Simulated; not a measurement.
System: a slab cut from BaTiO₃ (slab content Ba₃Ti₃O₉), space group Amm2 (No. 38).

The given structure:
```xyz
5
Lattice="3.9724 0.0000 0.0000 0.0000 2.8906 2.9159 0.0000 -2.8906 2.9159" Properties=species:S:1:pos:R:3 pbc="T T T"
Ba    0.0000    0.0000    0.0676
Ti    1.9862    0.0000    3.0781
O     0.0000    0.0000    2.8418
O     1.9862   -1.3967    4.2850
O     1.9862    1.3967    4.2850
```

Calculation: spacing and rumpling of the atomic planes of a slab cut from the relaxed bulk cell along the Miller plane (conventional indices), bottom to top, after all atoms relax, plane waves with PAW datasets, Γ-centred k mesh. Level: PBE, no spin polarisation.

- space group in which the indices count: 38
- Miller index h: 1
- Miller index k: 0
- Miller index l: 0
- top plane: BaO
- bottom plane: TiO2
- planes: 6
- surface cell: (1, 1)
- slab thickness as cut: 9.93 Å
- vacuum: 15 Å
- surface area: 16.86 Å²
- surface a: 4.106 Å
- surface b: 4.106 Å
- surface angle: 89.5 °
- slab atoms: 15
- wave cutoff: 420 eV
- k mesh: 7×7×1
- occupations: Gaussian
- smearing width: 0.05 eV
- boundary: dipole corrected

Predict the spacing change of each pair of planes. The cases: 1–2; 2–3; 3–4; 4–5; 5–6.

The least value, −0.123 Å, is that of 5–6, and the largest, 0.078 Å, that of 2–3.

```json
{"pair of planes": "1–2", "spacing change (Å)": "-0.097", "spacing to next (Å)": "1.889", "content of the two planes": "TiO2 and BaO"}
{"pair of planes": "2–3", "spacing change (Å)": "0.078", "spacing to next (Å)": "2.064", "content of the two planes": "BaO and TiO2"}
{"pair of planes": "3–4", "spacing change (Å)": "-0.039", "spacing to next (Å)": "1.947", "content of the two planes": "TiO2 and BaO"}
{"pair of planes": "4–5", "spacing change (Å)": "0.069", "spacing to next (Å)": "2.055", "content of the two planes": "BaO and TiO2"}
{"pair of planes": "5–6", "spacing change (Å)": "-0.123", "spacing to next (Å)": "1.863", "content of the two planes": "TiO2 and BaO"}
```

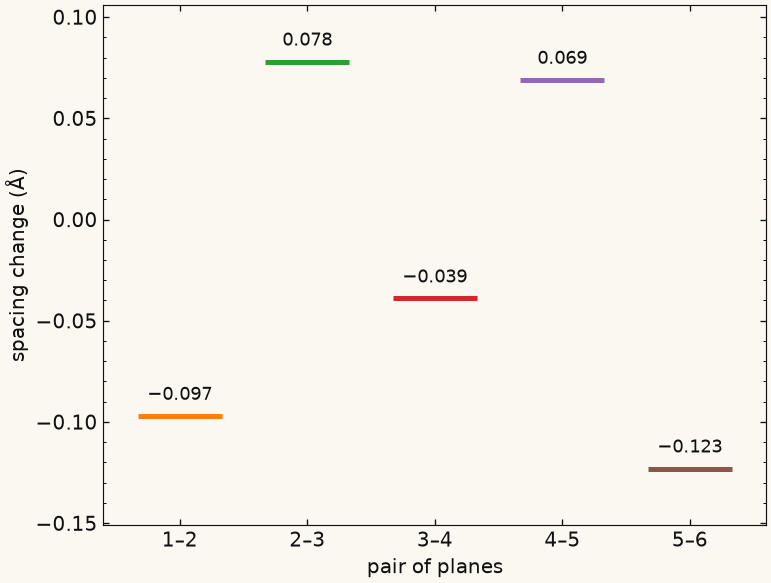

Note: odd k mesh can miss points on the zone edge; xc potential rough in thin density.

Wall-clock times, where recorded: PBE single point (15 atoms), 25 s on 2 threads of Intel Xeon 6975P-C (Granite Rapids); PBE cell relaxation (5 atoms), 48 s on 2 threads of AMD EPYC 9R45 (Zen 5); PBE relaxation (15 atoms), 2.5 min on 2 threads of Intel Xeon 6975P-C (Granite Rapids). Launch command: `dft run input.yaml --threads 2 --pin off --max-ram 5120MiB --backend cpu --events-out ev --progress --plain --runs-dir out`. The times give a sense of scale, and aren't a controlled comparison. The hosts were shared, so the times are rough. The program was a development build.
